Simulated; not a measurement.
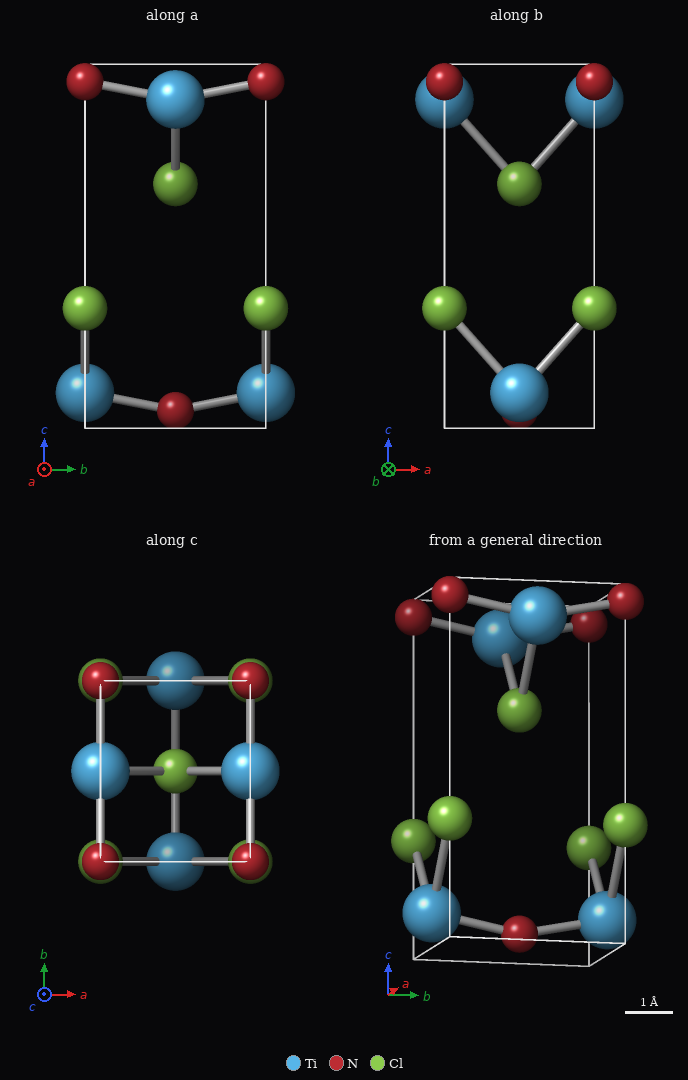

Ball-and-stick drawing of the structure, looking along the a axis, along the b axis, along the c axis and from a general direction. Thin lines show the conventional unit cell, with boundary atoms drawn in all their periodic places.

Cell parameters: a = 3.254 Å, b = 3.927 Å, c = 7.901 Å, α = 90.00°, β = 90.00°, γ = 90.00°.

The bonds drawn are Cl–Ti up to 3.09 Å, N–Ti up to 2.51 Å (cut-off distances).

Question: What is the formula unit?

Answer: TiNCl. The cell holds 2 Ti, 2 N, 2 Cl, counting shared atoms by their share.

Question: Name the space group.

Answer: Pmmn (No. 59), with Ti on 2b, N on 2a and Cl on 2a.

Question: Describe the environment of the Cl atoms.

Answer: Two Ti in a bent arrangement at about 2.5 Å.

Question: What kind of network do the bonds form?

Answer: The bonds build TiNCl layers parallel to (001).

It goes back to a structure listed in the Materials Project. A relaxation with DFT, PBE-D4, plane waves, PAW gave the geometry drawn.

Timing: the PBE-D4 relaxation behind this (6 atoms in its input) needed 28 s on 2 threads of AMD EPYC 7R13 (Zen 3), with a peak memory of 0.63 GiB. The host was shared, so the time is rough. The program was a development build.
